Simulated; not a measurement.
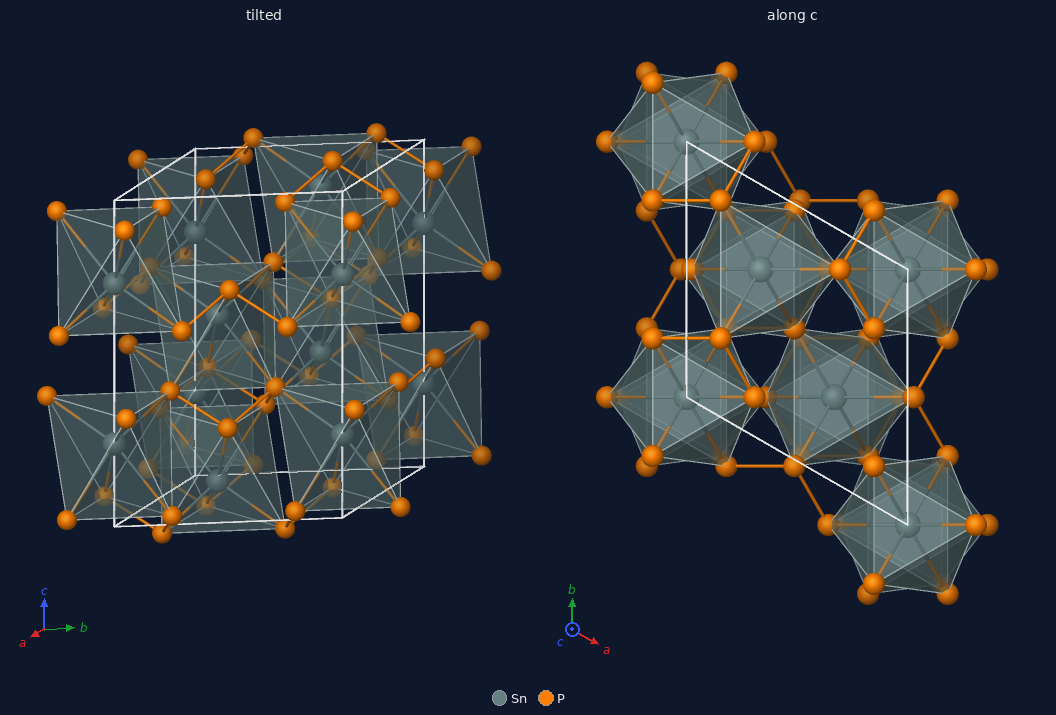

Shown here is a polyhedral view of the crystal, taken slightly off an axis and along the c axis. The lines enclose the conventional unit cell; boundary atoms appear with their images. Some atoms of the next cells are drawn as well.

SnP₃, space group R-3m (No. 166), a = 7.391 Å, b = 7.391 Å, c = 10.729 Å, α = 90.00°, β = 90.00°, γ = 120.00°. The initial geometry was a structure as deposited in the Crystallography Open Database. Earlier steps of the study, as a rule a relaxation of our own, may have changed the cell and positions, so they can lie some per cent off the listed ones. It was run through an electronic-structure code as a DFT input.

This one geometry was computed with an electronic-structure code (DFT, plane waves, PAW) at three levels of theory: PBE, PBE with spin-orbit coupling and r2SCAN. It was relaxed beforehand with r2SCAN.

Q: How does the band gap change with the level of theory?

A: All levels give a metal, though semilocal functionals underestimate gaps and can close a small one.

Q: Collect the results in a table.

A:
| level | cutoff (eV) | k-mesh of the run's cell | gap (eV) | pressure (GPa) |
| --- | --- | --- | --- | --- |
| PBE | 420 | 6×6×6 | metal | 1.5 |
| PBE with spin-orbit coupling | 420 | 6×6×6 | metal | 1.4 |
| r2SCAN | 500 | 6×6×6 | metal | 0.1 |

Gaps are taken on the k-mesh, the band path or extra points of each run.

Time and hardware: 3 timed runs behind this (inputs of 8 atoms) took 8.5 to 14 s of wall time each, on 2 threads of AMD EPYC 7R13 (Zen 3), plus one NVIDIA H100 GPU for one of the runs. Of these: PBE band structure, 8.5 s on 2 threads; r2SCAN single point, 12 s on 2 threads. Each time covers all that its run computed. The hosts were shared, and the program was a development build.
